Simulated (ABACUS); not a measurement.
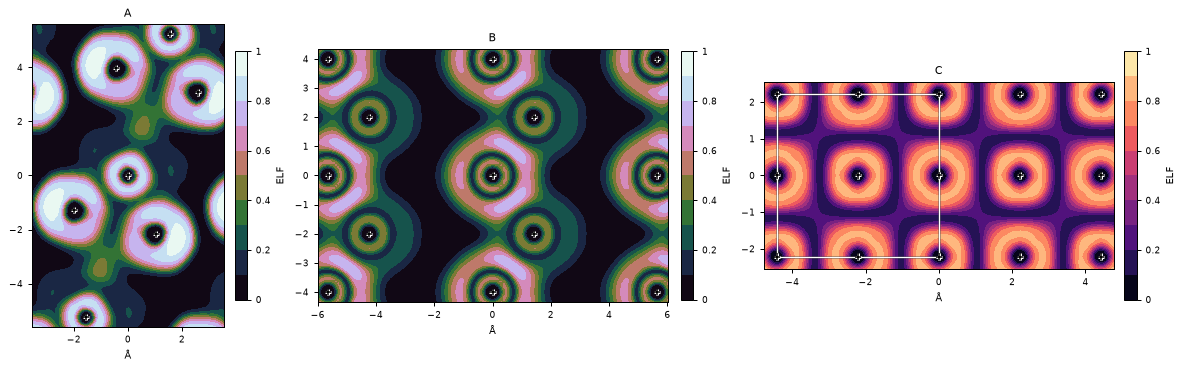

The electron localisation function of 3 systems, each on a plane through atoms (crosses mark nuclei in the plane).

Method: Kohn-Sham DFT of a periodic cell, PBEsol, PseudoDojo NC SR 0.4.1 PBEsol standard (ABACUS 3.10.1).

System 1: TaN, the (001) plane of the conventional cell. Space group Fm-3m; a cell that goes back to a database of computed crystals (as listed there, or changed since), not necessarily the ambient phase; computed pressure about −11 GPa in this cell.

```xyz
8
Lattice="4.4226 0.0000 0.0000 0.0000 4.4226 0.0000 0.0000 0.0000 4.4226" Properties=species:S:1:pos:R:3 pbc="T T T"
Ta    2.2113    0.0000    0.0000
Ta    0.0000    2.2113    0.0000
Ta    0.0000    0.0000    2.2113
Ta    2.2113    2.2113    2.2113
N     0.0000    0.0000    0.0000
N     2.2113    2.2113    0.0000
N     2.2113    0.0000    2.2113
N     0.0000    2.2113    2.2113
```

System 2: GaAs, the (101) plane of the conventional cell. Space group F-43m.

```
As Ga
1.0
     5.65370    0.00000    0.00000
     0.00000    0.00000   -5.65370
     0.00000    5.65370    0.00000
As Ga
4 4
Cartesian
  4.2403 1.4134 -4.2403
  1.4134 4.2403 -4.2403
  1.4134 1.4134 -1.4134
  4.2403 4.2403 -1.4134
  2.8268 0.0000 -2.8268
  0.0000 2.8268 -2.8268
  0.0000 0.0000 0.0000
  2.8268 2.8268 0.0000
```

System 3: MoS$_{2}$, the (11̄0) plane of the conventional cell. Space group P1; changed on purpose from its base cell (atoms moved at random by about 0.05 A); not relaxed (largest force 1.2 eV/Å); computed pressure about −3 GPa in this cell.

```yaml
crystal:
  lattice:
    - [-1.58000, -2.73664, 0.00000]
    - [1.58000, -2.73664, 0.00000]
    - [0.00000, -1.82443, 6.15000]
  atoms:
    - { symbol: Mo, position: [0.99891, 0.00535, 0.99803] }
    - { symbol: S, position: [0.60618, 0.56824, 0.25916] }
    - { symbol: S, position: [0.75800, 0.75606, 0.74625] }
```

> Match each panel to its system.

Panel A is system 3, MoS$_{2}$: the plane holds Mo and S. Mo–S (2.38 Å): the ELF peaks at about 0.85 in the valence shell of S, 0.8 Å from its nucleus, and is about 0.45 at the midpoint. Panel B is system 2, GaAs: the plane holds As and Ga. Ga–As (2.45 Å): the ELF peaks at about 0.75 between the atoms; localised, covalent bonding. Panel C is system 1, TaN: the plane holds Ta and N. Ta–N (2.21 Å): the ELF peaks at about 0.80 in the valence shell of N, 0.6 Å from its nucleus, and is about 0.15 at the midpoint: no shared electron pair shows on this line.

Cost: 3 timed runs behind this (PBEsol single point; inputs of 2 to 3 atoms) took 7.3 s to 4 min of wall time each, on 4 MPI ranks of various AMD EPYC and Intel Xeon processors. Launch command: `OMP_NUM_THREADS=1 mpirun -np 4 abacus > log`. The hosts were shared with other jobs.
